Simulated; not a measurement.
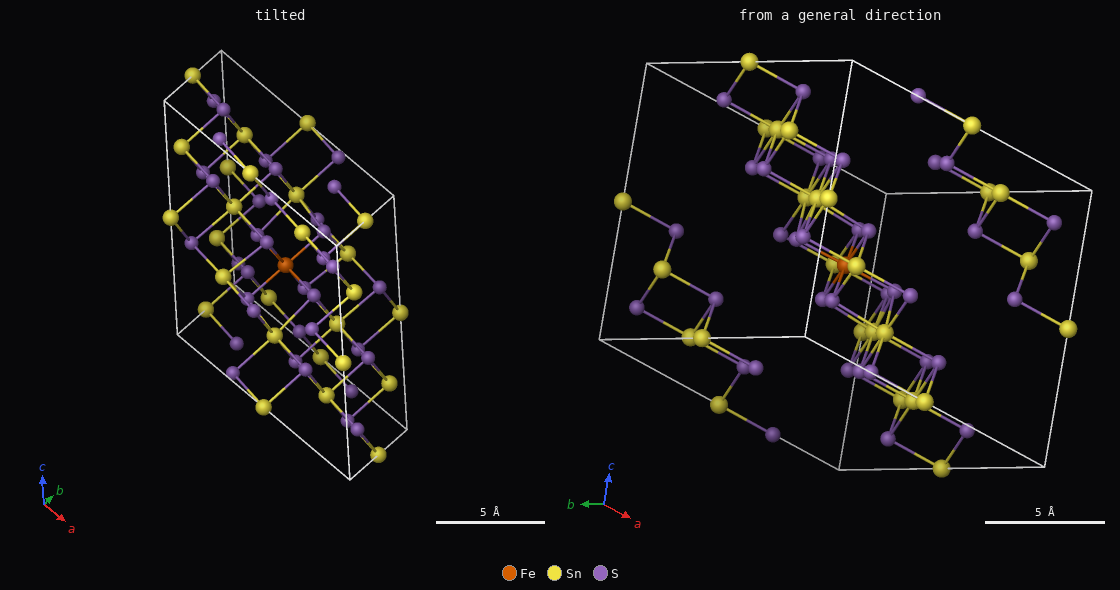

A ball-and-stick rendering, viewed slightly off an axis and from a general direction. The lines enclose the supercell; boundary atoms appear with their images. The host is SnS2, in a cell of 48 sites, and the cell carries a charge of -1.

What imperfection does the supercell contain?

Iron on a tin site (a substitutional impurity). It is bonded to six S in an octahedral arrangement at about 2.3 Å.

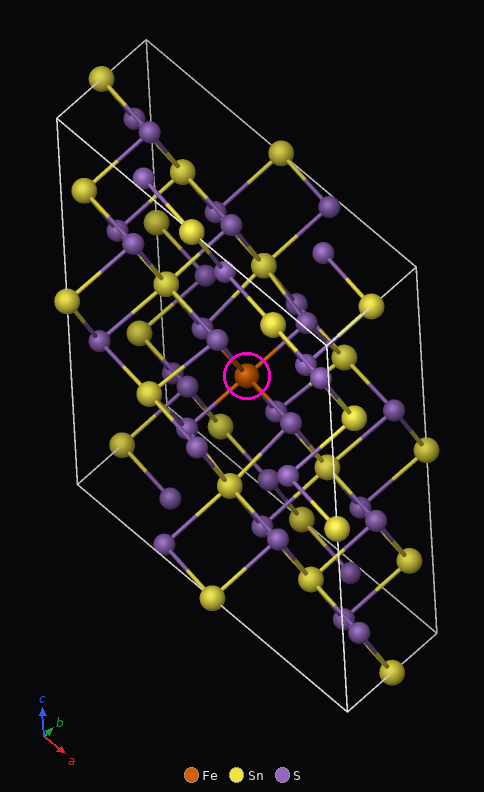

The same cell with a ring at the defect's site.

Provenance: a structure listed in the Materials Project, repeated into a supercell with a point defect put in. Earlier steps of the study may have refined or changed the cell and positions. It was set up as input for a calculation with the program.
